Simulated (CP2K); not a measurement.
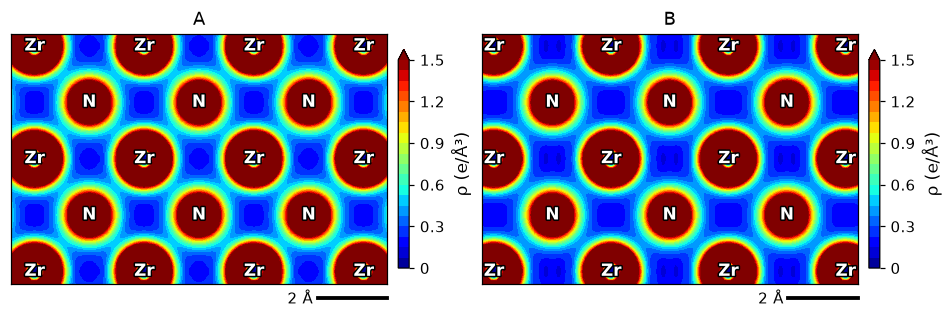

ZrN. The valence charge density (pseudo) of two cells that differ in size and shape, on the (110) plane of each (indices in the axes of the calculation cell), at one length scale and on one colour scale: B has 12.9 Å³ an atom and A 11.7.

Space group R-3m.

Level of theory: Kohn-Sham DFT of a periodic cell, PBE, GTH-PBE with UZH-TZVP basis (CP2K).

The larger cell:

```
CELL_PARAMETERS angstrom
3.25269 0.00000 0.00000
1.62635 2.81691 0.00000
1.62635 0.93897 2.81516
ATOMIC_POSITIONS crystal
Zr 0.50000 0.50000 0.50000
N 0.00000 0.00000 0.00000
```

The smaller cell: a = 3.253 Å, b = 3.253 Å, c = 3.167 Å, α = 59.10°, β = 59.10°, γ = 60.00°.

**What does the compression do to the bonding and the properties?**

From the larger cell to the smaller, the shortest Zr–N contact goes from 2.35 to 2.27 Å, and the density at its midpoint from 0.41 to 0.48 e/Å³; the pressure goes from −12 to 13 GPa.

Run times: of two timed runs behind this (PBE single point; inputs of 2 atoms), the shorter needed 2.2 min of wall time and the longer 2.4 min, on one thread of Arm Neoverse V1. Launch command: `OMP_NUM_THREADS=1 cp2k.psmp -i zrn_scf.inp -o zrn_scf.out`. The hosts were shared with other jobs.
